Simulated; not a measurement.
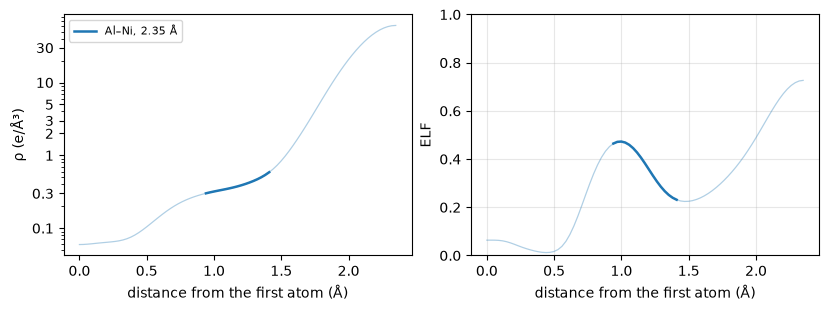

Figure 1: AlNi. Valence pseudo-density and ELF along straight lines between neighbouring atoms. Thin, pale parts lie inside the atomic spheres.

Space group Pm-3m; a cell that goes back to a database of computed crystals (as listed there, or changed since), not necessarily the ambient phase; computed pressure about 40 GPa in this cell; computed without spin polarisation.

Computed with an electronic-structure code, DFT r2SCAN, scalar-relativistic, plane waves, PAW.

In a PAW calculation such maps are meaningful between the atoms, not at the nuclei.

Question: What can be read from the curves?

Answer: Al–Ni (2.35 Å): ρ at the midpoint is about 0.38 e/Å³; the ELF is about 0.40 at the midpoint.

The run behind this (2 atoms in its input) took 62 s of wall time on one thread of Arm Neoverse V2, with a peak memory of 0.47 GiB. The host was shared, so the time is rough. The program was a development build.
